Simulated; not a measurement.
## Run report: Zr8HS16, nudged elastic band (part 3 of 3)

Zr8HS16 (defect cell, 25 atoms in the cell); DFT PBE, scalar-relativistic, plane waves, PAW, spin-polarised; cutoff 420 eV, 2×2×2 k-mesh, Gaussian smearing of 0.02 eV, collinear spins. The structure derives from a Materials Project entry. The run did not end well. It belongs to a series of runs on one base structure; here: climbing-image band for the jump of H by 3.53 A.

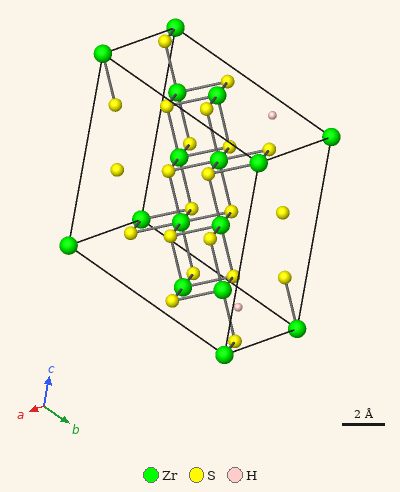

**Figure 1.** The starting structure (ball-and-stick view of the cell of the calculation, seen slightly off an axis). An atom can appear more than once, as a periodic image.

Output, continued
```
  k-point 0 ↑: bands = ["-43.8527", "-43.8418", "-43.8231", "-43.8224", "-43.8164", "-43.8153", "-43.8134", "-43.8127", "-21.9800", "-21.9714", "-21.9597", "-21.9506", "-21.9449", "-21.8900", "-21.8789", "-21.8788", "-21.8688", "-21.8596", "-21.8506", "-21.8502", "-21.8476", "-21.8371", "-21.8360", "-21.8319", "-21.8306", "-21.8259", "-21.8183", "-21.7926", "-21.7830", "-21.7759", "-21.7703", "-21.7523", "-7.1387", "-6.8143", "-6.8041", "-6.5126", "-6.4326", "-6.4207", "-6.2596", "-6.2521", "-6.2465", "-6.2362", "-6.2286", "-6.2168", "-6.2079", "-6.1352", "-6.0603", "-6.0506", "1.1074", "1.1218", "1.2044", "1.4259", "1.5784", "1.6730", "1.7392", "1.7524", "1.8733", "1.9595", "1.9642", "2.0450", "2.0485", "2.0687", "2.0801", "2.1087", "2.5247", "2.5295", "2.6121", "2.6414", "2.6861", "2.6862", "2.6985", "2.7525", "2.7682", "2.7798", "2.9334", "2.9680", "3.0025", "3.0355", "3.0374", "3.0664", "3.0666", "3.5519", "3.5571", "3.9715", "3.9989", "4.0006", "4.0330", "4.0899", "4.0969", "4.1516", "4.1662", "4.1946", "4.1967", "4.6462", "4.7156", "4.7161", "5.1810", "6.3104", "6.6044", "6.6180", "6.6494", "6.6506", "6.8050", "7.2008", "7.3015", "7.3196", "7.8686", "7.8689", "7.9340", "7.9403", "8.0626", "8.1772", "8.2074", "8.2336", "8.2704", "8.2760", "8.5032", "8.5047", "8.5519", "8.5597", "8.5836", "9.6817"]
  k-point 1 ↑: bands = ["-43.8527", "-43.8418", "-43.8231", "-43.8224", "-43.8164", "-43.8153", "-43.8134", "-43.8127", "-21.9800", "-21.9714", "-21.9597", "-21.9506", "-21.9449", "-21.8899", "-21.8789", "-21.8788", "-21.8688", "-21.8597", "-21.8506", "-21.8502", "-21.8476", "-21.8371", "-21.8360", "-21.8319", "-21.8306", "-21.8259", "-21.8183", "-21.7926", "-21.7830", "-21.7759", "-21.7703", "-21.7523", "-7.1886", "-6.7700", "-6.7641", "-6.5116", "-6.4198", "-6.4089", "-6.2825", "-6.2731", "-6.2691", "-6.2605", "-6.2187", "-6.2108", "-6.1608", "-6.1373", "-6.0758", "-6.0654", "1.0403", "1.1557", "1.2461", "1.3091", "1.5532", "1.5582", "1.6279", "1.7187", "1.8168", "1.8468", "2.0991", "2.1281", "2.1326", "2.1389", "2.1930", "2.2146", "2.5213", "2.5760", "2.6810", "2.6812", "2.6862", "2.6898", "2.7179", "2.7802", "2.8006", "2.8782", "2.9135", "2.9230", "2.9444", "3.0036", "3.0305", "3.1909", "3.1992", "3.4938", "3.5026", "3.8575", "3.8608", "3.8899", "3.9877", "4.0568", "4.0609", "4.1122", "4.1964", "4.2011", "4.3892", "4.5081", "4.6629", "4.8317", "5.0676", "6.3962", "6.5539", "6.6073", "6.7659", "6.8001", "6.8170", "7.2024", "7.3183", "7.3213", "7.7104", "7.7264", "7.7852", "7.8831", "7.8861", "8.2505", "8.2566", "8.2654", "8.3818", "8.4212", "8.5201", "8.5231", "8.5640", "8.5717", "8.5782", "9.5273"]
  k-point 2 ↑: bands = ["-43.8528", "-43.8418", "-43.8239", "-43.8203", "-43.8181", "-43.8150", "-43.8140", "-43.8118", "-21.9840", "-21.9761", "-21.9692", "-21.9342", "-21.9091", "-21.9015", "-21.8915", "-21.8878", "-21.8785", "-21.8738", "-21.8553", "-21.8552", "-21.8433", "-21.8353", "-21.8350", "-21.8274", "-21.8240", "-21.8060", "-21.8025", "-21.8023", "-21.7881", "-21.7796", "-21.7726", "-21.7525", "-7.2013", "-6.7068", "-6.6966", "-6.5189", "-6.4878", "-6.4645", "-6.4197", "-6.2710", "-6.2600", "-6.2476", "-6.2041", "-6.1900", "-6.1507", "-6.1030", "-6.0755", "-6.0188", "1.0126", "1.1029", "1.1308", "1.3745", "1.6561", "1.7422", "1.8082", "1.8503", "1.8725", "1.9283", "2.0230", "2.0677", "2.1133", "2.1308", "2.1382", "2.1752", "2.2228", "2.4211", "2.4524", "2.5012", "2.5181", "2.6738", "2.7161", "2.7881", "2.8992", "2.9165", "2.9317", "3.0268", "3.0666", "3.1050", "3.2020", "3.2766", "3.3590", "3.5276", "3.5465", "3.6927", "3.7356", "3.8589", "3.8929", "3.9244", "3.9411", "4.1255", "4.2381", "4.4268", "4.4610", "4.5830", "4.6444", "4.6879", "5.1477", "6.4025", "6.4882", "6.6901", "6.9300", "6.9754", "6.9906", "7.0794", "7.1735", "7.4149", "7.4717", "7.5449", "7.5879", "7.8864", "8.1160", "8.2562", "8.2867", "8.2909", "8.3592", "8.4863", "8.5143", "8.5242", "8.6050", "8.6149", "8.6425", "9.5991"]
  k-point 3 ↓: bands = ["-43.8538", "-43.8414", "-43.8193", "-43.8153", "-43.8134", "-43.8101", "-43.8090", "-43.8068", "-21.9798", "-21.9731", "-21.9636", "-21.9315", "-21.9027", "-21.8968", "-21.8913", "-21.8845", "-21.8737", "-21.8730", "-21.8524", "-21.8505", "-21.8392", "-21.8313", "-21.8302", "-21.8228", "-21.8196", "-21.8014", "-21.7988", "-21.7971", "-21.7835", "-21.7727", "-21.7667", "-21.7471", "-7.1937", "-6.6990", "-6.6895", "-6.5101", "-6.4814", "-6.4581", "-6.4139", "-6.2640", "-6.2526", "-6.2407", "-6.1980", "-6.1832", "-6.1442", "-6.0965", "-6.0693", "-6.0129", "1.0442", "1.1217", "1.1450", "1.4902", "1.7326", "1.7673", "1.8341", "1.8573", "1.8783", "1.9366", "2.0686", "2.0855", "2.1195", "2.1382", "2.1472", "2.1815", "2.2331", "2.4529", "2.4599", "2.5078", "2.5320", "2.7063", "2.7218", "2.8576", "2.9211", "2.9262", "2.9435", "3.0605", "3.0730", "3.1122", "3.2121", "3.2839", "3.3686", "3.5468", "3.5711", "3.7062", "3.7420", "3.8707", "3.9001", "3.9303", "3.9490", "4.1330", "4.3323", "4.4662", "4.4997", "4.5938", "4.6559", "4.6978", "6.4057", "6.4546", "6.6734", "6.9279", "6.9733", "6.9955", "7.0643", "7.1787", "7.3763", "7.4417", "7.5151", "7.5599", "7.8597", "8.1198", "8.2348", "8.2765", "8.2981", "8.3479", "8.4172", "8.5119", "8.5225", "8.5875", "8.6154", "8.6307", "8.8312", "9.6036"]
End of that report.
this run last wrote the band of iteration 14 to [file]
Error: NEB band stopped at iteration 14: every band force meets `neb.f_tol`, and the climbing image lies 0.88 eV below image 0, an end point whose force meets `neb.f_tol`, so the climbing image is not the path's top. Start a new band with more images (`neb.images`), from another end point if image 0 is no minimum, or under a lower `neb.f_tol` if many atoms move together. Or start one with more iterations where a set `neb.max_iterations` left none to send an image back on the path. The run does that at most 2 times. If the run saved its iterations (`checkpoint.write`), a resume can also go on where `neb.max_iterations` alone kept an image from going back, or with more memory where, for lack of memory, the check of the climbing image's saddle order, or of a point between two images, was left unfinished (`no_room`). If the run saves its iterations (`checkpoint.write`), a resume makes this one's close again, and those of its solves that it does not hold; the last `neb_iteration` event holds every image's energy and geometry and what the close read of one, if anything (`data.images[]`: `lagrangian_ev`, `positions_ang`; `data.climbing_image`, where one climbs; `data.climbing_image_order`)
this run wrote the band of iteration 14 to [file] as well, whether or not its events were kept: a new run's `neb.initial_path` can list its `images[].positions_ang`
a run's events are kept only if it was started with --events-out <file>, and are in that file
```

The last band as extended XYZ (Å, eV, eV/Å)
```
25
Lattice="5.5278 -3.1915 6.7579 5.5278 -3.1915 -6.7579 -1.8426 9.5745 0.0000" Properties=species:S:1:pos:R:3:forces:R:3 image=0 energy=-47954.78454
Zr    0.0023   -0.0012    0.0021   -0.0087   0.0047  -0.0083
Zr    5.5275   -3.1912   -0.0071    0.0017  -0.0012  -0.0064
Zr    3.6848    0.0026    0.0011    0.0049  -0.0168   0.0012
Zr    1.8427    3.1905    0.0006   -0.0015   0.0101   0.0035
Zr   -0.0024    6.3821    0.0011    0.0168   0.0039   0.0011
Zr    9.2153   -3.1896    0.0005   -0.0038  -0.0116  -0.0023
Zr    7.3712    0.0001    0.0002   -0.0075  -0.0017   0.0037
Zr    5.5272    3.1881    0.0006    0.0086   0.0104  -0.0023
S     7.3797   -2.1219   -1.4478   -0.0134  -0.0069  -0.0121
S     1.8406    1.0636   -1.4483   -0.0051  -0.0054   0.0078
S     5.5274    1.0644    5.3080   -0.0028   0.0010   0.0033
S     3.6844    4.2572    5.3098    0.0023   0.0063   0.0073
S     9.2158   -5.3210   -1.4442    0.0065  -0.0034  -0.0020
S     5.5270    1.0637   -1.4502   -0.0027   0.0018   0.0036
S     3.6847    4.2439   -1.4475   -0.0008   0.0144  -0.0124
S     3.6739   -2.1211   -1.4469    0.0180  -0.0108  -0.0123
S     5.5292   -1.0585   -5.3105    0.0008  -0.0073   0.0137
S     5.5282   -1.0678    1.4448    0.0004  -0.0076  -0.0028
S     3.6857    2.1275    1.4522   -0.0003  -0.0056  -0.0021
S     1.8464    5.3207    1.4448    0.0058   0.0034  -0.0024
S     1.8482   -1.0671    1.4493   -0.0178   0.0099   0.0095
S     3.6854    2.1271   -5.3060    0.0041   0.0028  -0.0017
S     7.3664    2.1234    1.4471    0.0062   0.0025   0.0142
S     7.3670   -4.2536    1.4433   -0.0105   0.0065   0.0016
H     5.4498   -3.1738   -3.3121   -0.0012   0.0005  -0.0032
25
Lattice="5.5278 -3.1915 6.7579 5.5278 -3.1915 -6.7579 -1.8426 9.5745 0.0000" Properties=species:S:1:pos:R:3:forces:R:3 image=1 energy=-47956.35155
Zr    0.0230   -0.0454   -0.0567    0.0053   0.0036   0.0029
Zr    5.6247   -3.2715    0.1503    0.0023  -0.0076  -0.0091
Zr    3.6969    0.0924    0.0040    0.0273   0.0107   0.0015
Zr    1.8500    3.1858   -0.0188   -0.0066  -0.0084  -0.0078
Zr   -0.1093    6.2762   -0.0328    0.0106  -0.0304  -0.0156
Zr    9.2319   -3.2594   -0.0649    0.0098   0.0052   0.0000
Zr    7.3481   -0.0464   -0.0501    0.0058   0.0126   0.0070
Zr    5.5646    3.1599   -0.0683    0.0080  -0.0053   0.0096
S     7.3419   -2.2016   -1.4511    0.0012  -0.0045   0.0069
S     1.8710    1.0487   -1.4874   -0.0035   0.0183  -0.0004
S     5.5369    1.0102    5.2509    0.0099   0.0001  -0.0163
S     3.6881    4.2012    5.2447   -0.0199  -0.0014   0.0128
S     9.2393   -5.3646   -1.5227    0.0054  -0.0044  -0.0034
S     5.5324    1.0352   -1.5106    0.0148   0.0014  -0.0105
S     3.6973    4.2672   -1.4391    0.0127   0.0100   0.0040
S     3.7754   -2.1718   -1.4717    0.0185  -0.0228  -0.0181
S     5.5234   -1.1130   -5.3342    0.0284  -0.0088   0.0014
S     5.5135   -1.0628    1.4379    0.0161  -0.0152  -0.0078
S     3.6909    2.1278    1.4497    0.0178  -0.0054  -0.0044
S     1.7986    5.3129    1.4248    0.0226  -0.0136  -0.0114
S     1.8767   -1.1244    1.3557    0.0268  -0.0152  -0.0365
S     3.6679    2.0891   -5.3328    0.0149  -0.0191   0.0044
S     7.3809    2.0919    1.4048    0.0258   0.0104   0.0250
S     7.4419   -4.3272    1.4861    0.0213  -0.0079   0.0202
H     4.3189   -2.3294   -2.7147   -0.2752   0.0975   0.0456
25
Lattice="5.5278 -3.1915 6.7579 5.5278 -3.1915 -6.7579 -1.8426 9.5745 0.0000" Properties=species:S:1:pos:R:3:forces:R:3 image=2 energy=-47955.66479
Zr    0.0200    0.0120    0.1201   -0.0042   0.0003   0.0013
Zr    5.5226   -3.2306   -0.1161    0.0039  -0.0010  -0.0021
Zr    3.6977    0.0684   -0.1718   -0.0011  -0.0014  -0.0016
Zr    1.8355    3.2005   -0.0414   -0.0005  -0.0010  -0.0049
Zr   -0.0202    6.3708   -0.1202    0.0023  -0.0014  -0.0009
Zr    9.2201   -3.2006    0.0413    0.0002   0.0011   0.0048
Zr    7.3577   -0.0684    0.1717    0.0017   0.0022   0.0018
Zr    5.5330    3.2304    0.1162   -0.0023   0.0005   0.0030
S     7.4076   -2.0441   -1.4072   -0.0014  -0.0027  -0.0002
S     1.7755    1.0543   -1.4836    0.0014   0.0024   0.0002
S     5.4931    0.9990    5.2594   -0.0003   0.0002   0.0002
S     3.5785    4.2984    5.4139   -0.0010   0.0002   0.0002
S     9.2129   -5.3419   -1.3577    0.0015  -0.0009  -0.0002
S     5.6442    1.1059   -1.3750    0.0006  -0.0002  -0.0001
S     3.7432    4.1984   -1.4721   -0.0002   0.0006   0.0006
S     3.6752   -2.3663   -1.8136    0.0018  -0.0016  -0.0036
S     5.5624   -0.9991   -5.2594    0.0005  -0.0001  -0.0004
S     5.4111   -1.1060    1.3749    0.0002   0.0001   0.0001
S     3.6478    2.0439    1.4072    0.0014   0.0032   0.0005
S     1.8426    5.3418    1.3577   -0.0013   0.0009  -0.0002
S     1.9493   -1.1070    1.3439    0.0008  -0.0003  -0.0004
S     3.7522    2.1371   -5.2744   -0.0014  -0.0022  -0.0002
S     7.3804    2.3662    1.8136    0.0010   0.0006  -0.0040
S     7.3123   -4.1986    1.4722    0.0000  -0.0001  -0.0005
H     3.6866   -3.1899   -3.3785   -0.0036   0.0007   0.0067
25
Lattice="5.5278 -3.1915 6.7579 5.5278 -3.1915 -6.7579 -1.8426 9.5745 0.0000" Properties=species:S:1:pos:R:3:forces:R:3 image=3 energy=-47956.35236
Zr    0.1093    0.1069    0.0328   -0.0110   0.0291   0.0160
Zr    5.4908   -3.1599    0.0682   -0.0074   0.0046  -0.0097
Zr    3.7074    0.0464    0.0500   -0.0064  -0.0123  -0.0065
Zr    1.8235    3.2595    0.0648   -0.0087  -0.0051  -0.0001
Zr   -0.0232    6.4284    0.0567   -0.0056  -0.0035  -0.0029
Zr    9.2054   -3.1858    0.0188    0.0060   0.0088   0.0079
Zr    7.3586   -0.0923   -0.0040   -0.0265  -0.0113  -0.0012
Zr    5.4310    3.2714   -0.1504   -0.0035   0.0083   0.0108
S     7.3645   -2.1278   -1.4497   -0.0178   0.0050   0.0040
S     1.8598    1.1024   -1.4252   -0.0142   0.0196  -0.0049
S     5.5320    1.1130    5.3342   -0.0282   0.0089  -0.0014
S     3.6509    4.3161    5.4023   -0.0260   0.0144   0.0356
S     9.2571   -5.3129   -1.4249   -0.0236   0.0137   0.0116
S     5.5420    1.0627   -1.4380   -0.0158   0.0161   0.0084
S     3.6137    4.3271   -1.4861   -0.0208   0.0079  -0.0201
S     3.6745   -2.0919   -1.4049   -0.0256  -0.0106  -0.0250
S     5.5186   -1.0101   -5.2509   -0.0099  -0.0001   0.0165
S     5.5230   -1.0352    1.5105   -0.0147  -0.0014   0.0106
S     3.7136    2.2015    1.4509   -0.0006   0.0045  -0.0069
S     1.8161    5.3646    1.5226   -0.0052   0.0046   0.0035
S     1.8396   -1.0096    1.5131    0.0205   0.0010  -0.0127
S     3.6566    2.1429   -5.2705    0.0041  -0.0186   0.0003
S     7.2807    2.1717    1.4718   -0.0200   0.0231   0.0170
S     7.3582   -4.2673    1.4390   -0.0125  -0.0103  -0.0040
H     3.0543   -4.0542   -4.0421    0.2735  -0.0969  -0.0465
25
Lattice="5.5278 -3.1915 6.7579 5.5278 -3.1915 -6.7579 -1.8426 9.5745 0.0000" Properties=species:S:1:pos:R:3:forces:R:3 image=4 energy=-47954.78454
Zr    0.0024    0.0009   -0.0011   -0.0168  -0.0039  -0.0011
Zr    5.5284   -3.1881   -0.0006   -0.0086  -0.0104   0.0023
Zr    3.6845   -0.0001   -0.0002    0.0075   0.0017  -0.0037
Zr    1.8403    3.1896   -0.0005    0.0038   0.0116   0.0023
Zr   -0.0023    6.3842   -0.0021    0.0087  -0.0047   0.0083
Zr    9.2129   -3.1905   -0.0006    0.0015  -0.0101  -0.0035
Zr    7.3709   -0.0026   -0.0011   -0.0049   0.0168  -0.0012
Zr    5.5281    3.1912    0.0071   -0.0017   0.0012   0.0064
S     7.3700   -2.1275   -1.4522    0.0003   0.0056   0.0021
S     1.8424    1.0644   -1.4519   -0.0041  -0.0028   0.0017
S     5.5264    1.0585    5.3105   -0.0008   0.0073  -0.0137
S     3.6796    4.2585    5.3086    0.0178  -0.0099  -0.0095
S     9.2093   -5.3207   -1.4448   -0.0059  -0.0034   0.0024
S     5.5274    1.0678   -1.4448   -0.0004   0.0076   0.0028
S     3.6886    4.2536   -1.4433    0.0105  -0.0065  -0.0016
S     3.6893   -2.1234   -1.4471   -0.0062  -0.0025  -0.0142
S     5.5282   -1.0644   -5.3080    0.0028  -0.0010  -0.0033
S     5.5286   -1.0637    1.4502    0.0027  -0.0018  -0.0036
S     3.6759    2.1219    1.4478    0.0134   0.0069   0.0121
S     1.8398    5.3210    1.4442   -0.0065   0.0034   0.0020
S     1.8434   -1.0657    1.4481   -0.0023  -0.0063  -0.0073
S     3.6872    2.1279   -5.3096    0.0051   0.0054  -0.0078
S     7.3818    2.1211    1.4469   -0.0180   0.0108   0.0123
S     7.3709   -4.2439    1.4475    0.0008  -0.0144   0.0124
H     1.9206   -3.2092   -3.4458    0.0012  -0.0005   0.0032
```

What the run reported

- outcome: not converged
- highest image above the start (band not converged): −0.880 eV
- highest image above the end: −0.880 eV
- wall time: 49 min (CPU time 2 h)
- peak memory: 4.1 GiB

What went wrong

The run did not converge: “NEB band stopped at iteration 14: every band force meets `neb.f_tol`, and the climbing image lies 0.88 eV below image 0, an end point whose force meets `neb.f_tol`, so the climbing image is not the path's top. Start a new band with more images (`neb.images`), from another end point if image 0 is no minimum, or under a lower `neb.f_tol` if many atoms move together …” Its last values aren't those of a finished run. Notes on the run: a screening estimate came out negative during mixing; starting moments were lost or changed.

Hardware used: 4 threads of virtual AMD Turin (Zen 5). The host was shared, and the program was a development build.
